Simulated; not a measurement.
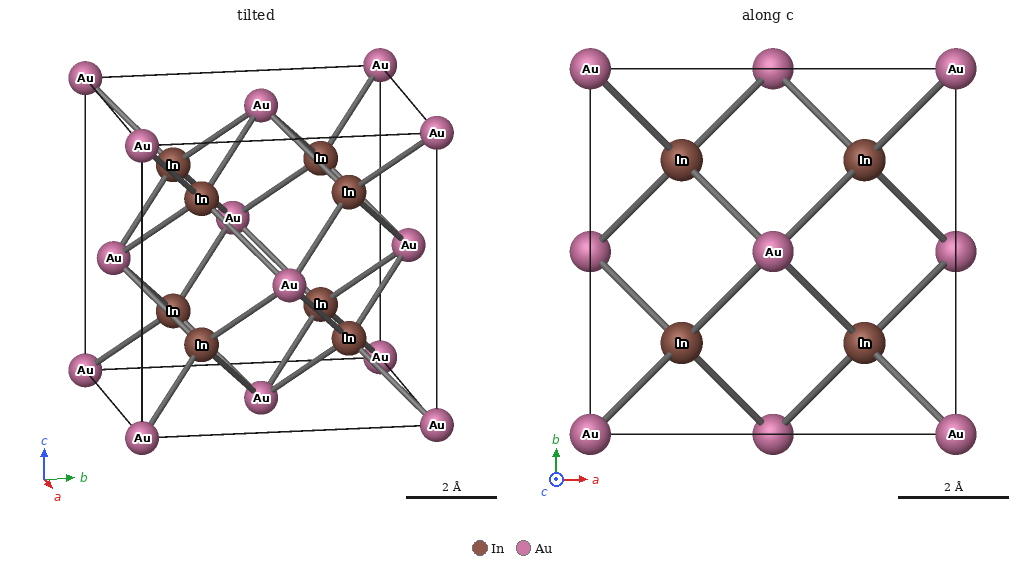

Figure: ball-and-stick view slightly off an axis and along the c axis. Atoms at the boundary of the conventional unit cell (the box) are drawn once for each face, edge or corner they touch. Cell: a = 6.69 Å, b = 6.69 Å, c = 6.69 Å, α = 90.00°, β = 90.00°, γ = 90.00°.

Origin of the cell: a structure as deposited in the Crystallography Open Database. Earlier steps of the study may have refined or changed the cell and positions. It was run through an electronic-structure code as a DFT input.

Question: Notes on the structure:

Answer: Its composition is In2Au. It is face-centred cubic, space group Fm-3m (No. 225). It belongs to the family called fluorite (CaF₂ type). Cell content 8 In, 4 Au; Z = 4. Each In atom has four Au in a tetrahedral arrangement at about 2.9 Å around it. Around each Au lie eight In in a cubic arrangement at about 2.9 Å. The bonds build a three-dimensional framework.

Electronic-structure method: DFT PBE, scalar-relativistic, plane waves, PAW. Parameters: cutoff 420 eV, k-points about 0.14 Å⁻¹ apart, Gaussian smearing of 0.1 eV, no spin polarisation.

Question: Is it conducting or gapped at this level?

Answer: No gap: in this calculation bands cross the Fermi level.

Question: List the Bader charges.

Answer: In +0.50 e; Au -1.00 e.

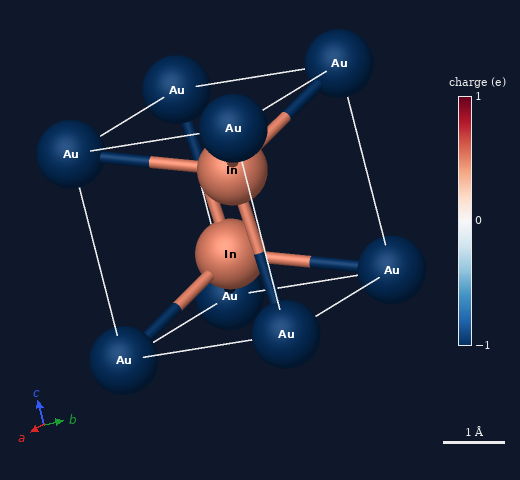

The atoms coloured by those charges. The run's cell of 3 atoms is drawn, so axes and origin can differ from the first picture.

Question: Is the structure in equilibrium?

Answer: Yes. All forces vanish to within 0.01 eV/Å. The pressure is 0.0 GPa, close to zero.

The PBE single point behind this (3 atoms in its input) took 24 s (wall time) on one thread (processor not recorded). The program was a development build.
